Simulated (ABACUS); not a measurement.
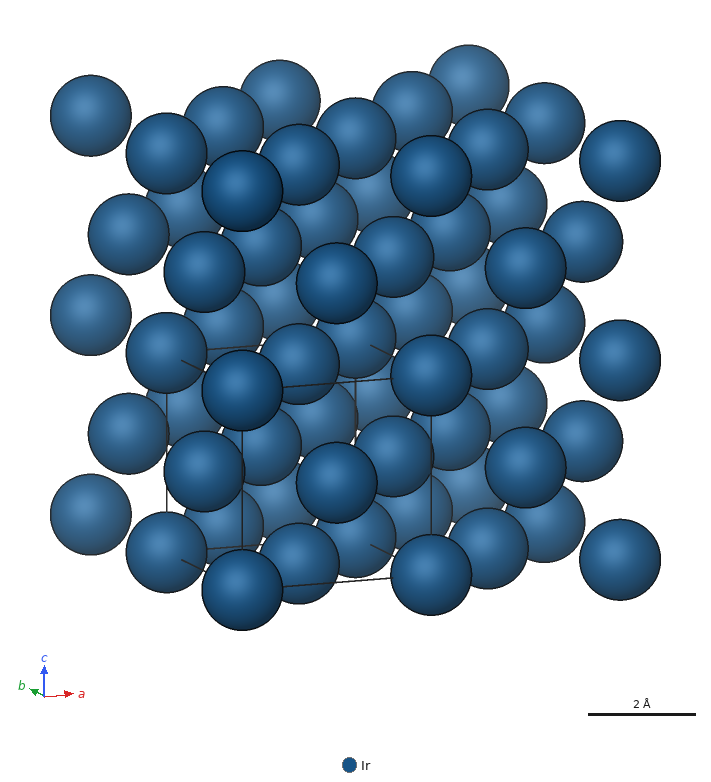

Figure 1. The structure as given in the input (spheres-only view of the cell 4 times as large as that of the calculation, set on its symmetry axes, repeated 2 × 2 × 2, seen slightly off an axis).

## Electronic-structure run, with input and output: Ir

- system: Ir (1 atom in the cell)
- method: Kohn-Sham DFT of a periodic cell, OLYP, PseudoDojo NC SR 0.4.1 PBE standard, no spin polarisation (ABACUS 3.10.1)

The structure derives from an entry of the Crystallography Open Database. It belongs to a series of runs on one base structure; here: bands on the converged density.

Output:
```
ABACUS v3.10.1

               Atomic-orbital Based Ab-initio Computation at UStc

 ------------------------------------------------------------------------------------

 READING GENERAL INFORMATION
                           global_out_dir = OUT.Ir/
                           global_in_card = INPUT
                               pseudo_dir = ./
                              orbital_dir =
                                    DSIZE = 4
                                    GSIZE = 1

 READING UNITCELL INFORMATION
                                    ntype = 1
                  lattice constant (Bohr) = 1.88973
              lattice constant (Angstrom) = 1

 READING ATOM TYPE 1
                               atom label = Ir
                      L=0, number of zeta = 1
                      L=1, number of zeta = 1
                      L=2, number of zeta = 1
             number of atom for this type = 1

                        TOTAL ATOM NUMBER = 1
DIRECT COORDINATES
    atom                   x                   y                   z     mag                  vx                  vy                  vz
taud_Ir1            0.0000000000        0.0000000000        0.0000000000  0.0000        0.0000000000        0.0000000000        0.0000000000

                          Volume (Bohr^3) = 94.8727
                             Volume (A^3) = 14.0587

 Lattice vectors: (Cartesian coordinate: in unit of a_0)
                   +0             +1.9156             +1.9156
              +1.9156                  +0             +1.9156
              +1.9156             +1.9156                  +0
 Reciprocal vectors: (Cartesian coordinate: in unit of 2 pi/a_0)
            -0.261015           +0.261015           +0.261015
            +0.261015           -0.261015           +0.261015
            +0.261015           +0.261015           -0.261015
 The esolver type has been set to : ksdft_pw

                PAO radial cut off (Bohr) = 10

 Read in pseudopotential file is Ir.upf
                     pseudopotential type = NC
          exchange-correlation functional = PBE
                 nonlocal core correction = 1
                        valence electrons = 17
                                     lmax = 3
                           number of zeta = 4
                     number of projectors = 8
                           L of projector = 0
                           L of projector = 0
                           L of projector = 1
                           L of projector = 1
                           L of projector = 2
                           L of projector = 2
                           L of projector = 3
                           L of projector = 3
 XC functional updated to : GGA_X_OPTX+GGA_C_LYP
          exchange-correlation functional = GGA_X_OPTX+GGA_C_LYP
     initial pseudo atomic orbital number = 10

 SETUP THE ELECTRONS NUMBER
            electron number of element Ir = 17
      total electron number of element Ir = 17
            AUTOSET number of electrons:  = 17
                           occupied bands = 9
                                   NBANDS = 19
                                   NLOCAL = 9

%%%%%%%%%%%%%%%%%%%%%%%%%%%%%%%%%%%%%%%%%%%%%%%%%%%%%%%%%%%%%%%%%%%%%%%%%%%%%%%%%%%%%%%%%%%%%%%%%%%%%%%%%%
 Warning: the number of valence electrons in pseudopotential > 9 for Ir: [Xe] 4f14 5d7 6s2
 Pseudopotentials with additional electrons can yield (more) accurate outcomes, but may be less efficient.
 If you're confident that your chosen pseudopotential is appropriate, you can safely ignore this warning.
%%%%%%%%%%%%%%%%%%%%%%%%%%%%%%%%%%%%%%%%%%%%%%%%%%%%%%%%%%%%%%%%%%%%%%%%%%%%%%%%%%%%%%%%%%%%%%%%%%%%%%%%%%

 SETUP THE PLANE WAVE BASIS
 energy cutoff for charge/potential (unit:Ry) = 272
            fft grid for charge/potential = [ 27, 27, 27 ]
                        fft grid division = [ 1, 1, 1 ]
        big fft grid for charge/potential = [ 27, 27, 27 ]
                                     nbxx = 19683
                                     nrxx = 19683

 SETUP PLANE WAVES FOR CHARGE/POTENTIAL
                    number of plane waves = 7239
                         number of sticks = 499

 PARALLEL PW FOR CHARGE/POTENTIAL
     PROC   COLUMNS(POT)             PW
        1            499           7239
 --------------- sum -------------------
        1            499           7239
                            number of |g| = 123
                                  max |g| = 24.5263
                                  min |g| = 0

----------- Double Check Mixing Parameters Begin ------------
mixing_type: broyden
mixing_beta: 0.7
mixing_gg0: 1
mixing_gg0_min: 0.1
mixing_ndim: 8
----------- Double Check Mixing Parameters End ------------

 SETUP K-POINTS
                                    nspin = 1
                                   nkstot = 102
K-POINTS DIRECT COORDINATES
 KPOINTS    DIRECT_X    DIRECT_Y    DIRECT_Z  WEIGHT
       1  0.00000000  0.00000000  0.00000000  1.0000
       2  0.05000000  0.00000000  0.05000000  1.0000
       3  0.10000000  0.00000000  0.10000000  1.0000
       4  0.15000000  0.00000000  0.15000000  1.0000
       5  0.20000000  0.00000000  0.20000000  1.0000
       6  0.25000000  0.00000000  0.25000000  1.0000
       7  0.30000000  0.00000000  0.30000000  1.0000
       8  0.35000000  0.00000000  0.35000000  1.0000
       9  0.40000000  0.00000000  0.40000000  1.0000
      10  0.45000000  0.00000000  0.45000000  1.0000
      11  0.50000000  0.00000000  0.50000000  1.0000
      12  0.50000000  0.02500000  0.52500000  1.0000
      13  0.50000000  0.05000000  0.55000000  1.0000
      14  0.50000000  0.07500000  0.57500000  1.0000
      15  0.50000000  0.10000000  0.60000000  1.0000
      16  0.50000000  0.12500000  0.62500000  1.0000
      17  0.50000000  0.15000000  0.65000000  1.0000
      18  0.50000000  0.17500000  0.67500000  1.0000
      19  0.50000000  0.20000000  0.70000000  1.0000
      20  0.50000000  0.22500000  0.72500000  1.0000
      21  0.50000000  0.25000000  0.75000000  1.0000
      22  0.48750000  0.26250000  0.75000000  1.0000
      23  0.47500000  0.27500000  0.75000000  1.0000
      24  0.46250000  0.28750000  0.75000000  1.0000
      25  0.45000000  0.30000000  0.75000000  1.0000
      26  0.43750000  0.31250000  0.75000000  1.0000
      27  0.42500000  0.32500000  0.75000000  1.0000
      28  0.41250000  0.33750000  0.75000000  1.0000
      29  0.40000000  0.35000000  0.75000000  1.0000
      30  0.38750000  0.36250000  0.75000000  1.0000
[... 72 further k points ...]

           k-point number in this process = 26
       minimum distributed K point number = 25

[... K-POINTS CARTESIAN COORDINATES: 26 rows ...]

[... K-POINTS DIRECT COORDINATES: 26 rows ...]

 SETUP PLANE WAVES FOR WAVE FUNCTIONS
     energy cutoff for wavefunc (unit:Ry) = 68
              fft grid for wave functions = [ 27, 27, 27 ]
                    number of plane waves = 1243
                         number of sticks = 151

 PARALLEL PW FOR WAVE FUNCTIONS
     PROC   COLUMNS(POT)             PW
        1            151           1243
 --------------- sum -------------------
        1            151           1243

 SETUP NONLOCAL PSEUDOPOTENTIALS IN PLANE WAVE BASIS
 Ir non-local projectors:
 projector 1 L=0
 projector 2 L=0
 projector 3 L=1
 projector 4 L=1
 projector 5 L=2
 projector 6 L=2
 projector 7 L=3
 projector 8 L=3
      TOTAL NUMBER OF NONLOCAL PROJECTORS = 32

 Init Non-Local PseudoPotential table :
 Init Non-Local-Pseudopotential done.

                                     npwx = 934

 Make real space PAO into reciprocal space.
       max mesh points in Pseudopotential = 1001
     dq(describe PAO in reciprocal space) = 0.01
                                    max q = 994

 number of pseudo atomic orbitals for Ir is 4
WARNING: norm of atomic wavefunction # 4 of atomic type Ir is 0.999964, renormalized

 -------------------------------------------
 NONSELF-CONSISTENT
 -------------------------------------------
                                 init_chg = file
 try to read charge from file
 Read in the charge density: OUT.Ir//Ir-CHARGE-DENSITY.restart

 PW ALGORITHM --------------- ION=   1  ELEC=   1--------------------------------
 k(1/102) Iter steps (avg)=14 threshold=1e-07
 k(2/102) Iter steps (avg)=18 threshold=1e-07
 k(3/102) Iter steps (avg)=12 threshold=1e-07
 k(4/102) Iter steps (avg)=14 threshold=1e-07
 k(5/102) Iter steps (avg)=15 threshold=1e-07
 k(6/102) Iter steps (avg)=15 threshold=1e-07
 k(7/102) Iter steps (avg)=15 threshold=1e-07
 k(8/102) Iter steps (avg)=16 threshold=1e-07
 k(9/102) Iter steps (avg)=19 threshold=1e-07
 k(10/102) Iter steps (avg)=16 threshold=1e-07
 k(11/102) Iter steps (avg)=17 threshold=1e-07
 k(12/102) Iter steps (avg)=21 threshold=1e-07
 k(13/102) Iter steps (avg)=19 threshold=1e-07
 k(14/102) Iter steps (avg)=19 threshold=1e-07
 k(15/102) Iter steps (avg)=20 threshold=1e-07
 k(16/102) Iter steps (avg)=21 threshold=1e-07
 k(17/102) Iter steps (avg)=21 threshold=1e-07
 k(18/102) Iter steps (avg)=19 threshold=1e-07
 k(19/102) Iter steps (avg)=20 threshold=1e-07
 k(20/102) Iter steps (avg)=17 threshold=1e-07
 k(21/102) Iter steps (avg)=15 threshold=1e-07
 k(22/102) Iter steps (avg)=18 threshold=1e-07
 k(23/102) Iter steps (avg)=17 threshold=1e-07
 k(24/102) Iter steps (avg)=18 threshold=1e-07
 k(25/102) Iter steps (avg)=18 threshold=1e-07
 k(26/102) Iter steps (avg)=18 threshold=1e-07
[... levels at 26 k points of this process ...]

 Density error is 0.00000000000
                          Error Threshold = 1.00000000000e-07
----------------------------------------------------------
     Energy           Rydberg                 eV
----------------------------------------------------------
 E_KohnSham     -230.8386954988      -3140.7215776709
 E_KS(sigma->0) -230.8380242878      -3140.7124453764
 E_Harris       -230.8386954988      -3140.7215776709
 E_band         -5.9837003893        -81.4124204194
 E_one_elec     -32.6418825284       -444.1155958322
 E_Hartree      29.2416037421        397.8524295503
 E_xc           -44.4204978471       -604.3718787178
 E_Ewald        -183.0165764434      -2490.0682680822
 E_entropy(-TS) -0.0013424220        -0.0182645889
 E_descf        0.0000000000         0.0000000000
 E_exx          0.0000000000         0.0000000000
 E_Fermi        1.9523177013         26.5626450442
----------------------------------------------------------

 charge density convergence is achieved
 final etot is -3140.7215777 eV
 EFERMI = 26.562645044 eV

 STATE ENERGY(eV) AND OCCUPATIONS    NSPIN == 1
 1/26 kpoint (Cartesian) = 0.0000 0.0000 0.0000 (893 pws)
       1       -67.3041      0.0196078
       2       -23.6510      0.0196078
       3       -23.6510      0.0196078
       4       -23.6510      0.0196078
       5        14.8626      0.0196078
       6        22.0329      0.0196078
       7        22.0329      0.0196078
       8        22.0329      0.0196078
       9        24.7277      0.0196078
      10        24.7277      0.0196078
      11        39.6208        0.00000
      12        45.2071        0.00000
      13        45.2071        0.00000
      14        45.2071        0.00000
      15        50.6979        0.00000
      16        59.8483        0.00000
      17        59.8483        0.00000
      18        59.8483        0.00000
      19        63.2864        0.00000

 2/26 kpoint (Cartesian) = 0.0000 0.026101 0.0000 (901 pws)
       1       -67.3019      0.0196078
       2       -23.6706      0.0196078
       3       -23.6583      0.0196078
       4       -23.6583      0.0196078
       5        15.0129      0.0196078
       6        21.9167      0.0196078
       7        22.1166      0.0196078
       8        22.1166      0.0196078
       9        24.5948      0.0196078
      10        24.7716      0.0196078
      11        39.8831        0.00000
      12        44.8033        0.00000
      13        45.2864        0.00000
      14        45.2864        0.00000
      15        51.6090        0.00000
      16        58.3579        0.00000
      17        58.3579        0.00000
      18        59.9013        0.00000
      19        61.8412        0.00000

 3/26 kpoint (Cartesian) = 0.0000 0.052203 0.0000 (901 pws)
       1       -67.2957      0.0196078
       2       -23.7271      0.0196078
       3       -23.6794      0.0196078
       4       -23.6794      0.0196078
       5        15.4524      0.0196078
       6        21.5936      0.0196078
       7        22.3663      0.0196078
       8        22.3663      0.0196078
       9        24.2240      0.0196078
      10        24.9004      0.0196078
      11        40.6394        0.00000
      12        44.1123        0.00000
      13        45.4720        0.00000
      14        45.4720        0.00000
      15        53.7892        0.00000
      16        56.0277        0.00000
      17        56.0277        0.00000
      18        58.9256        0.00000
      19        60.0601        0.00000

 4/26 kpoint (Cartesian) = 0.0000 0.078304 0.0000 (897 pws)
       1       -67.2859      0.0196078
       2       -23.8138      0.0196078
       3       -23.7122      0.0196078
       4       -23.7122      0.0196078
       5        16.1433      0.0196078
       6        21.1270      0.0196078
       7        22.7770      0.0196078
       8        22.7770      0.0196078
       9        23.7004      0.0196078
      10        25.1058      0.0196078
      11        41.8108        0.00000
      12        43.6357        0.00000
      13        45.5634        0.00000
      14        45.5634        0.00000
      15        54.0125        0.00000
      16        54.0125        0.00000
      17        55.5761        0.00000
      18        56.7174        0.00000
      19        60.3242        0.00000

 5/26 kpoint (Cartesian) = 0.0000 0.10441 0.0000 (889 pws)
       1       -67.2736      0.0196078
       2       -23.9211      0.0196078
       3       -23.7533      0.0196078
       4       -23.7533      0.0196078
       5        16.9999      0.0196078
       6        20.5907      0.0196078
       7        23.1737      0.0196078
       8        23.3392      0.0196078
       9        23.3392      0.0196078
      10        25.3734      0.0196078
      11        43.2941        0.00000
      12        43.4840        0.00000
      13        45.1514        0.00000
      14        45.1514        0.00000
      15        52.3062        0.00000
      16        52.8950        0.00000
      17        52.8950        0.00000
      18        59.9312        0.00000
      19        60.6946        0.00000

 6/26 kpoint (Cartesian) = 0.0000 0.13051 0.0000 (902 pws)
       1       -67.2600      0.0196078
       2       -24.0374      0.0196078
       3       -23.7987      0.0196078
       4       -23.7987      0.0196078
       5        17.8383      0.0196078
       6        20.0497      0.0196078
       7        22.8907      0.0196078
       8        24.0363      0.0196078
       9        24.0363      0.0196078
      10        25.6825      0.0196078
      11        43.5689        0.00000
      12        43.9604        0.00000
      13        43.9604        0.00000
      14        44.9747        0.00000
      15        49.1617        0.00000
      16        53.0201        0.00000
      17        53.0201        0.00000
      18        59.3050        0.00000
      19        61.1755        0.00000

[... levels at 20 further k points ...]

 --------------------------------------------
 !FINAL_ETOT_IS -3140.721577670886 eV
 --------------------------------------------

 Output bands in file: OUT.Ir/BANDS_1.dat
```

Standard output:
```
ABACUS v3.10.1

               Atomic-orbital Based Ab-initio Computation at UStc

 dft_functional readin is: GGA_X_OPTX+GGA_C_LYP
 dft_functional in pseudopot file is: PBE
 Please make sure this is what you need

%%%%%%%%%%%%%%%%%%%%%%%%%%%%%%%%%%%%%%%%%%%%%%%%%%%%%%%%%%%%%%%%%%%%%%%%%%%%%%%%%%%%%%%%%%%%%%%%%%%%%%%%%
 Warning: the number of valence electrons in pseudopotential > 9 for Ir: [Xe] 4f14 5d7 6s2
 Pseudopotentials with additional electrons can yield (more) accurate outcomes, but may be less efficient.
 If you're confident that your chosen pseudopotential is appropriate, you can safely ignore this warning.
%%%%%%%%%%%%%%%%%%%%%%%%%%%%%%%%%%%%%%%%%%%%%%%%%%%%%%%%%%%%%%%%%%%%%%%%%%%%%%%%%%%%%%%%%%%%%%%%%%%%%%%%%

 OPTX untested please test,
 OPTX untested please test, UNIFORM GRID DIM        : 27 * 27 * 27
 UNIFORM GRID DIM(BIG)   : 27 * 27 * 27
func,idGGA_X_OPTX 110
func,idGGA_C_LYP 131

 OPTX untested please test,
 ---------------------------------------------------------
 ---------------------------------------------------------
 SPIN    KPOINTS         PROCESSORS  THREADS
 1       102             4           4
 ---------------------------------------------------------
 Use plane wave basis
 ---------------------------------------------------------
 ELEMENT NATOM       XC
 Ir      1
 ---------------------------------------------------------
 Initial plane wave basis and FFT box
 ---------------------------------------------------------
 -------------------------------------------
 NONSELF-CONSISTENT :
 -------------------------------------------
 START CHARGE      : file
 ITER       ETOT/eV          EDIFF/eV         DRHO     TIME/s
 DA1     -3.14072158e+03   0.00000000e+00   0.0000e+00   3.03
```

The run was set up as follows.

Input:
```
INPUT_PARAMETERS
suffix              Ir
calculation         nscf
basis_type          pw
pseudo_dir          ./
symmetry            -1
dft_functional      GGA_X_OPTX+GGA_C_LYP
ecutwfc             68.0
pseudo_rcut         10
nspin               1
nbands              19
ks_solver           dav
smearing_method     fd
smearing_sigma      0.00367493
scf_thr             1e-08
scf_nmax            100
mixing_type         broyden
mixing_beta         0.7
init_chg            file
pw_diag_thr         1e-07
out_band            1
kpar                4
```

File STRU:
```
ATOMIC_SPECIES
Ir 192.2170 Ir.upf

LATTICE_CONSTANT
1.8897261246

LATTICE_VECTORS
0.0000000000 1.9156000000 1.9156000000
1.9156000000 0.0000000000 1.9156000000
1.9156000000 1.9156000000 0.0000000000

ATOMIC_POSITIONS
Direct

Ir
0.0
1
0.0000000000 0.0000000000 0.0000000000 1 1 1
```

File KPT:
```
K_POINTS
12
Line
0.00000000 0.00000000 0.00000000 10 // G
0.50000000 0.00000000 0.50000000 10 // X
0.50000000 0.25000000 0.75000000 10 // W
0.37500000 0.37500000 0.75000000 10 // K
0.00000000 0.00000000 0.00000000 10 // G
0.50000000 0.50000000 0.50000000 10 // L
0.62500000 0.25000000 0.62500000 10 // U
0.50000000 0.25000000 0.75000000 10 // W
0.50000000 0.50000000 0.50000000 10 // L
0.37500000 0.37500000 0.75000000 1 // K
0.62500000 0.25000000 0.62500000 10 // U
0.50000000 0.00000000 0.50000000 1 // X
```

Launch command:
```bash
OMP_NUM_THREADS=1 mpirun -np 4 abacus > log
```

Results in brief:

| quantity | value |
| --- | --- |
| outcome | converged |
| space group (tolerance 0.01 Å) | Fm-3m (225) |
| electrons treated | 17 |
| Fermi energy of the self-consistent step | 25.993 eV |
| hardware | 4 threads of Intel Xeon @ 2.50GHz (Skylake/Cascade Lake), 16 GiB of memory available, shared host |
| wall time | 3.5 s (CPU time 14 s) |
| peak memory | 0.36 GiB |

Spin–orbit coupling is left out, which matters for Ir.
